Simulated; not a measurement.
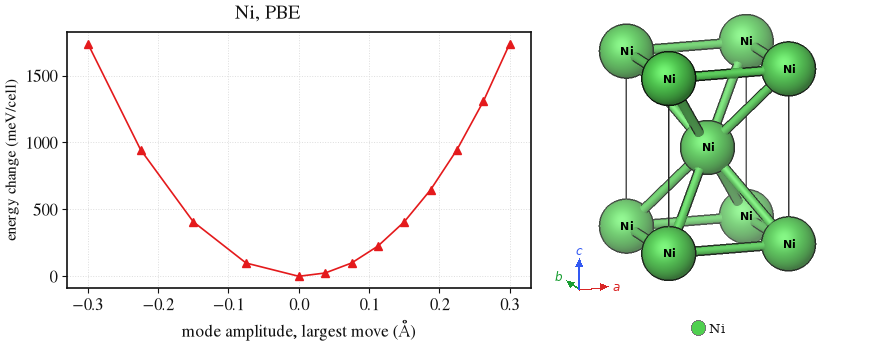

Computed with an electronic-structure code: a normal mode of the cell frozen into a crystal at growing amplitude, by plane-wave density functional theory with PAW datasets, free energies less that of the undisturbed cell; scalar-relativistic. Level: PBE, collinear spin.

| setting | value |
| --- | --- |
| wave cutoff | 420 eV |
| k mesh | 24×24×18 |
| occupations | Gaussian |
| smearing width | 0.15 eV |
| k shift | (0, 0, 0) (mesh steps) |
| start | relaxed |

The given structure:
```yaml
crystal:
  lattice:
    - [0.00000, -1.75926, -1.75926]
    - [0.00000, 1.75926, -1.75926]
    - [3.51852, 0.00000, 0.00000]
  atoms:
    - { symbol: Ni, position: [0.50000, 0.50000, 0.50000] }
    - { symbol: Ni, position: [0.00000, 0.00000, 0.00000] }
```

Displacement pattern for amplitude 1 (x, y, z for each atom, in the order of the cell):
```tsv
atom	x	y	z
Ni1	1.00	0.00	0.00
Ni2	-1.00	0.00	0.00
```

Caption: Energy change against mode amplitude for Ni, space group Fm-3m (No. 225). The cell is drawn beside the plot.

The points at mode amplitude −0.225, −0.075, 0.15 and 0.3 follow from computed ones by symmetry.

The energy rises on both sides of the starting structure, which is therefore the lowest of these points. The energy change is 1738.7 meV/cell at mode amplitude −0.3000 Å and 1738.7 meV/cell at 0.3000 Å; the lowest computed point is at mode amplitude 0.0000 Å (0.0 meV/cell). The harmonic force constant k (E = k x²/2 near the start) is 34.8 eV/Å². The phonon wavenumber is 284 cm⁻¹.

Keep in mind: state may not be the lowest.

Run times: 9 of the runs behind this (PBE single point; inputs of 2 atoms) took 36 to 46 s of wall time each (median 40 s), on 2 threads of Intel Xeon at 2.7 GHz. Launch command: `dft run input.yaml --threads 2 --pin off --max-ram 5120MiB --backend cpu --events-out ev --progress --plain --runs-dir out`. The hosts were shared with other jobs. The program was a development build.
